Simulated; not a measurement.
The calculation's input:

```
crystal:
  lattice:
    - [0.0, 2.7325629784, 2.7325629784]
    - [2.7325629784, 0.0, 2.7325629784]
    - [2.7325629784, 2.7325629784, 0.0]
  atoms:
    - { symbol: Te, position: [0.75, 0.75, 0.75] }
    - { symbol: Be, position: [0.0, 0.0, 0.0] }
hamiltonian:
  xc: pbe
  pseudopotentials: { kind: paw, core: small }
kpoints:
  mp_grid: { grid: [8, 8, 8] }
scf:
  occupations: { method: fermi_dirac, width: 0.05 }
output:
  forces: true
  stress: true
  eigenvalues: true
  write_density: true
  write_potential: true
  elf: true
  volumetric_format: npy
```

Command:

```sh
dft run input.yaml --threads 2 --pin off --max-ram 5120MiB --backend cpu --events-out ev --progress --plain --runs-dir out
```

Below, planes, directions and counts refer to the conventional cell (a = 5.47 Å, b = 5.47 Å, c = 5.47 Å, α = 90.00°, β = 90.00°, γ = 90.00°).

Space group F-43m; computed pressure about 7 GPa in this cell.

The calculation used Kohn-Sham DFT of a periodic cell, PBE, built-in PAW small core.

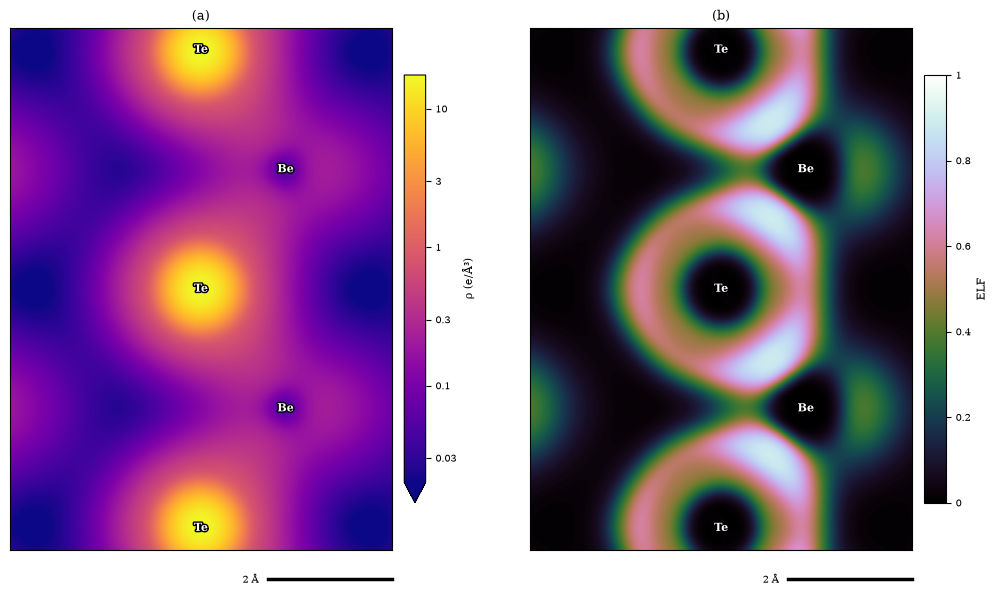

BeTe. (a) valence electron density; (b) ELF on the (011) plane of the conventional cell.

> Read the bonding off the picture.

The plane passes through Te and Be nuclei. Be–Te (2.37 Å): the density is about 0.56 e/Å³ at the midpoint; the ELF peaks at about 0.90 between the atoms; localised, covalent bonding. Between the atoms the lowest density in this plane is 0.02 e/Å³.

> Does the calculation give a band gap?

It is gapped, with a Kohn–Sham gap of 1.8 eV at the computed k-points, an upper bound to the gap of this method.

Run time: the PBE single point behind this (2 atoms in its input) needed 1.5 s of wall time on 2 threads of Arm Neoverse V1, with a peak memory of 0.3 GiB. The host was shared, so the time is rough. The program was a development build.
